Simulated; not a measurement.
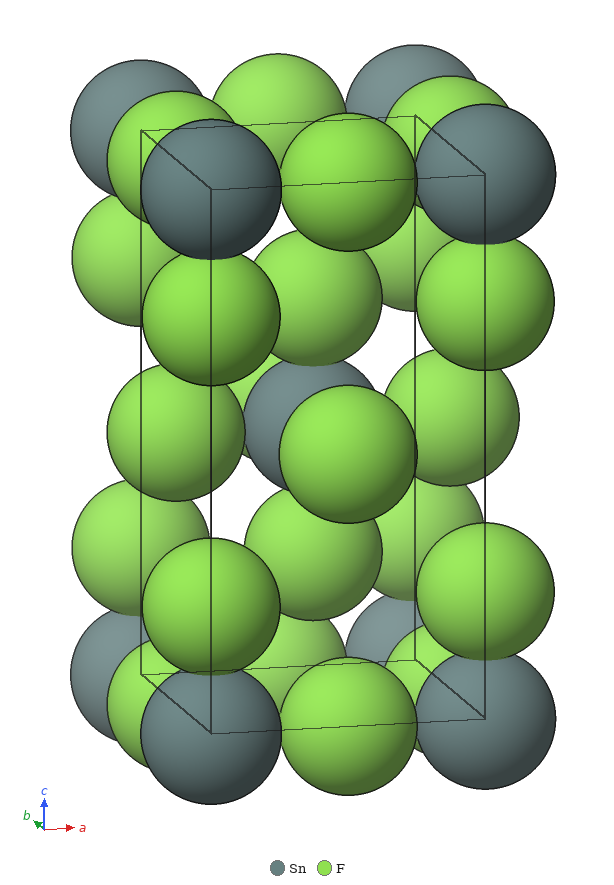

A space-filling picture of a crystal structure, seen slightly off an axis. Thin lines show the conventional unit cell, with boundary atoms drawn in all their periodic places. Cell: a = 4.14 Å, b = 4.14 Å, c = 8.15 Å, α = 90.00°, β = 90.00°, γ = 90.00°.

The cell started as a structure as deposited in the Crystallography Open Database. Earlier steps of the study may have refined or changed the cell and positions. An electronic-structure calculation with the program was run on it.

Characterise what is shown.

Answer. The formula is SnF4. The structure has I4/mmm (No. 139) symmetry and a body-centred tetragonal lattice. The cell holds 10 atoms (2 Sn, 8 F), Z = 2. Each Sn has six F in a distorted octahedral arrangement at about 1.9 to 2.1 Å. F takes two kinds of site: 4e with one Sn at about 1.9 Å; 4c with two Sn in a linear arrangement at about 2.1 Å.

The calculation used DFT PBE+D3(BJ), scalar-relativistic, plane waves, PAW, with a 420 eV plane-wave basis, k-points about 0.27 Å⁻¹ apart, Gaussian smearing of 0.02 eV, no spin polarisation.

Is it conducting or gapped at this level?

Answer. An insulator at this level, with a gap of 3.22 eV, indirect.

What charge does Bader's analysis assign to each element?

Answer. Sn +2.74 e; F -0.72 to -0.65 e.

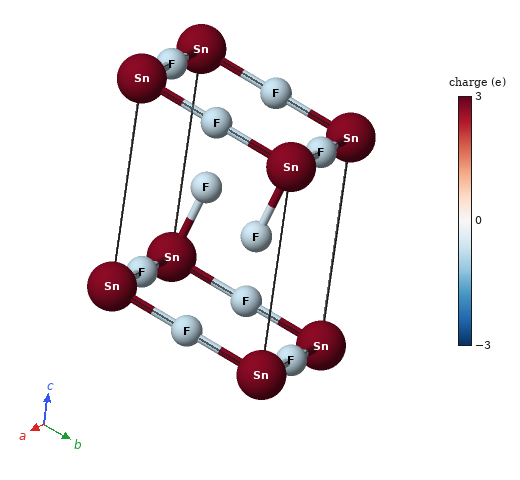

The atoms coloured by those charges. The run's cell of 5 atoms is drawn in a reduced setting, so axes and origin can differ from the first picture.

Does the calculation find this structure at rest?

Answer. Yes. All forces vanish to within 0.01 eV/Å. The pressure is 0.0 GPa, close to zero.

The PBE+D3(BJ) single point behind this (5 atoms in its input) took 62 s of wall time on one thread of Arm Neoverse V2. The command was `dft run input.yaml --threads 1 --pin off --max-ram 2560MiB --backend cpu --events-out ev --progress --plain --runs-dir out`. The host was shared, so the time is rough. The program was a development build.
